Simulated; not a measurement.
**Two runs on Zr**

System: Zr (P6₃/mmc, 2 atoms in the cell).
Method of run A: DFT PBE, scalar-relativistic, plane waves, PAW, no spin polarisation.

The structure was made by swapping elements on the sites of another compound; it need not be a known phase. Text and figures count atoms from 1; the logs count them from 0 in places.

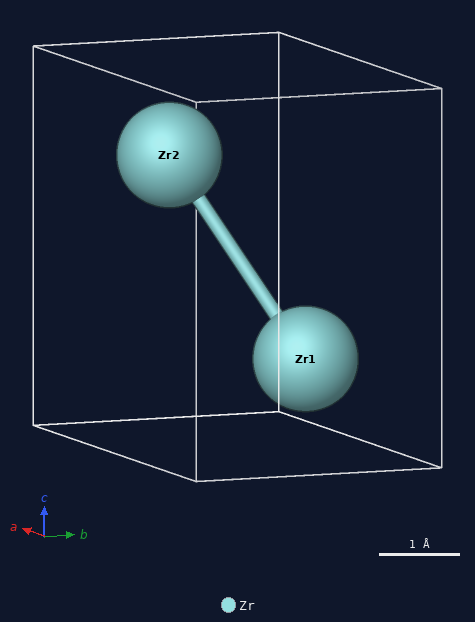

The structure (ball-and-stick view of the cell of the calculation, seen at an oblique angle; atoms are numbered from 1 in the order of the input). Near neighbours in the crystal (not all of them lie inside the picture): Zr has 12 Zr at 3.10 to 3.15 Å.

**Input file, run A**
```yaml
crystal:
  lattice:
    - [3.1529837101, 0.0, 0.0]
    - [-1.576491855, 2.7305639906, 0.0]
    - [0.0, 0.0, 5.0084380954]
  atoms:
    - { symbol: Zr, position: [0.3333333333, 0.6666666667, 0.25] }
    - { symbol: Zr, position: [0.6666666667, 0.3333333333, 0.75] }
basis:
  ecutwfc: 420
kpoints:
  mp_grid: { grid: [6, 6, 4] }
hamiltonian:
  xc: pbe
scf:
  occupations: { method: gaussian, width: 0.1 }
output:
  forces: true
  stress: true
  eigenvalues: true
```

Hardware: 1 thread of an Arm (aarch64) CPU, shared host.

**Output, shortened to warnings, some set-up lines, iterations and results (run A)**
```
Basis set: ecut = 420 eV, 845 PW (Γ), exchange–correlation on 48×48×72 points (8 copies of the dense FFT grid, shifted against one another)
Symmetry: 24 space group operations
k-points: 21 of 144
Initial density: superposition of atomic densities (neutral atoms: chi_scale 0, normalization atom), corrected by the library's trained network
[...]
SCF iter   1: F=—  HF=-8367.579037 eV  |F-HF|=—  |Δ(HF+E_count)|=         —  Δρ=3.68e-3  dr2=2.19e-3  ethr=1.77e-3  ⟨swp⟩=4.8  Hψ=1429  notcnv=0
SCF iter   2: F=—  HF=-8367.578584 eV  |F-HF|=—  |Δ(HF+E_count)|=   4.54e-4  Δρ=2.13e-3  dr2=7.92e-4  ethr=9.13e-6  ⟨swp⟩=2.6  Hψ=692  notcnv=0
SCF iter   3: F=—  HF=-8367.578931 eV  |F-HF|=—  |Δ(HF+E_count)|=   3.48e-4  Δρ=3.68e-4  dr2=4.55e-5  ethr=3.30e-6  ⟨swp⟩=2.9  Hψ=573  notcnv=0
SCF iter   4: F=—  HF=-8367.578908 eV  |F-HF|=—  |Δ(HF+E_count)|=   2.29e-5  Δρ=8.92e-5  dr2=1.52e-6  ethr=1.90e-7  ⟨swp⟩=2.2  Hψ=545  notcnv=0
SCF iter   5: F=-8367.578908 eV  HF=-8367.578908 eV  |F-HF|=3.15e-9  |Δ(HF+E_count)|=   5.73e-8  Δρ=9.41e-6  dr2=2.46e-8  ethr=6.33e-9  ⟨swp⟩=2.0  Hψ=523  notcnv=0
SCF iter   6: F=-8367.578908 eV  HF=-8367.578908 eV  |F-HF|=4.37e-11  |Δ(HF+E_count)|=   2.69e-9  Δρ=1.13e-6  dr2=2.87e-10  ethr=1.02e-10  ⟨swp⟩=2.3  Hψ=1079  notcnv=0
SCF 1 converged in 6 iterations: F = -8367.578908 eV  dr2 = 2.87e-10
SCF converged after 6 iterations
Free energy (F): -8367.578908 eV
Harris-Foulkes:  -8367.578908 eV  (|F-HF|=4.37e-11)
Internal energy: -8367.563465 eV  (E = F + TS)
E sigma→0 (E₀):  -8367.571187 eV
Entropy (-TS):   -0.015443 eV (-7.722 meV/atom)
Fermi energy:    15.354303 eV
--- Per-component energies (eV) ---
  E_band       = -160.881799
  E_kinetic    = 669.941588
  E_local      = -1181.795596  (includes V_loc(G=0)·N_el)
  E_nonlocal   = 161.809922
  E_hartree    = 367.184469
  E_xc         = -324.584126
  E_vxc        = -383.593840  (∫ρ·V_xc dr)
  E_paw        = -5908.639318  (= ΣΔE_a)
  E_vpaw       = -161.613074  (= ΣTr[D̂ρ^β])
  E_aug_tail   = 0.000050  (compensation charges beyond the density's cutoff)
  E_ewald      = -2151.480455
  E_smearing   = -0.015443  (= −TS)
  E_closure    = 0.000000  (closes the sum)
  Σ components = -8367.578908   (vs F -8367.578908, Δ=0.00e0)
--- Forces (eV/Å), atoms counted from 1 ---
  atom   1  Zr    -0.00000000     0.00000000     0.00000000
  atom   2  Zr     0.00000000    -0.00000000    -0.00000000
  max |Σ_I F_I| component: 3.70e-17 eV/Å
--- Stress (GPa, compression-positive) ---
        8.034339       0.000000       0.000000
       -0.000000       8.034339       0.000000
        0.000000       0.000000       9.185225
  P = ⅓ Tr σ = 8.4180 GPa (84.180 kbar)
```

The input of run B differs as follows (lines with − go, lines with + come):
```diff
-  mp_grid: { grid: [6, 6, 4] }
+  mp_grid: { grid: [15, 15, 8] }
+  populations: true
```

What does this change do to the results?

The free energy of run B is 1.0 meV per atom lower, which measures how much it depends on this numerical setting. The pressure goes from 8.42 to 8.79 GPa. The number of SCF iterations is the same. The irreducible k-points go from 21 to 135.

**Output, shortened to warnings, some set-up lines, iterations and results (run B)**
```
Basis set: ecut = 420 eV, 845 PW (Γ), exchange–correlation on 48×48×72 points (8 copies of the dense FFT grid, shifted against one another)
Symmetry: 24 space group operations
k-points: 135 of 1800
Initial density: superposition of atomic densities (neutral atoms: chi_scale 0, normalization atom), corrected by the library's trained network
[...]
SCF iter   1: F=—  HF=-8367.580599 eV  |F-HF|=—  |Δ(HF+E_count)|=         —  Δρ=3.17e-3  dr2=1.40e-3  ethr=1.77e-3  ⟨swp⟩=4.8  Hψ=9202  notcnv=0
SCF iter   2: F=—  HF=-8367.580484 eV  |F-HF|=—  |Δ(HF+E_count)|=   1.14e-4  Δρ=1.92e-3  dr2=5.64e-4  ethr=5.82e-6  ⟨swp⟩=2.8  Hψ=4742  notcnv=0
SCF iter   3: F=—  HF=-8367.580950 eV  |F-HF|=—  |Δ(HF+E_count)|=   4.66e-4  Δρ=3.76e-4  dr2=4.60e-5  ethr=2.35e-6  ⟨swp⟩=2.9  Hψ=3707  notcnv=0
SCF iter   4: F=—  HF=-8367.580926 eV  |F-HF|=—  |Δ(HF+E_count)|=   2.40e-5  Δρ=1.08e-4  dr2=2.32e-6  ethr=1.92e-7  ⟨swp⟩=2.9  Hψ=3757  notcnv=0
SCF iter   5: F=-8367.580926 eV  HF=-8367.580926 eV  |F-HF|=2.27e-8  |Δ(HF+E_count)|=   3.39e-7  Δρ=1.23e-5  dr2=5.01e-8  ethr=9.66e-9  ⟨swp⟩=2.1  Hψ=3554  notcnv=0
SCF iter   6: F=-8367.580926 eV  HF=-8367.580926 eV  |F-HF|=2.64e-10  |Δ(HF+E_count)|=   1.05e-8  Δρ=1.54e-6  dr2=7.57e-10  ethr=2.09e-10  ⟨swp⟩=2.1  Hψ=6871  notcnv=0
SCF 1 converged in 6 iterations: F = -8367.580926 eV  dr2 = 7.57e-10
SCF converged after 6 iterations
Free energy (F): -8367.580926 eV
Harris-Foulkes:  -8367.580926 eV  (|F-HF|=2.64e-10)
Internal energy: -8367.570871 eV  (E = F + TS)
E sigma→0 (E₀):  -8367.575898 eV
Entropy (-TS):   -0.010054 eV (-5.027 meV/atom)
Fermi energy:    15.320911 eV
--- Per-component energies (eV) ---
  E_band       = -160.996061
  E_kinetic    = 669.970466
  E_local      = -1181.620151  (includes V_loc(G=0)·N_el)
  E_nonlocal   = 161.711625
  E_hartree    = 367.077527
  E_xc         = -324.610547
  E_vxc        = -383.623370  (∫ρ·V_xc dr)
  E_paw        = -5908.619386  (= ΣΔE_a)
  E_vpaw       = -161.589803  (= ΣTr[D̂ρ^β])
  E_aug_tail   = 0.000050  (compensation charges beyond the density's cutoff)
  E_ewald      = -2151.480455
  E_smearing   = -0.010054  (= −TS)
  E_closure    = 0.000000  (closes the sum)
  Σ components = -8367.580926   (vs F -8367.580926, Δ=0.00e0)
--- Forces (eV/Å), atoms counted from 1 ---
  atom   1  Zr     0.00000000     0.00000000     0.00000000
  atom   2  Zr     0.00000000    -0.00000000    -0.00000000
  max |Σ_I F_I| component: 3.70e-17 eV/Å
--- Stress (GPa, compression-positive) ---
        8.192128       0.000000       0.000000
        0.000000       8.192128       0.000000
        0.000000       0.000000       9.999143
  P = ⅓ Tr σ = 8.7945 GPa (87.945 kbar)
--- Löwdin populations: 2 sites ---
  site symbol       q [e]
     0     Zr     11.9418
     1     Zr     11.9418
  spilling = 0.004850 (of n_electrons = 24.000000)
```

**The two runs side by side**

| quantity | run A | run B |
| --- | --- | --- |
| outcome | converged | converged |
| free energy per atom (eV) | −4183.7895 | −4183.7905 |
| energy per atom, smearing taken to zero (eV) | −4183.7856 | −4183.7879 |
| gap on the mesh (eV) | 0.00 | 0.00 |
| pressure (GPa) | 8.42 | 8.79 |
| largest force (eV/Å) | 0.000 | 0.000 |
| SCF iterations | 6 | 6 |
| irreducible k-points | 21 | 135 |
| plane waves at Γ | 845 | 845 |
| wall time (shared host) | 0.99 s | 5.8 s |

For run A: The cell is under a pressure of 8.4 GPa at this level, so it is not at its volume of zero pressure. For run B: The cell is under a pressure of 8.8 GPa at this level, so it is not at its volume of zero pressure.
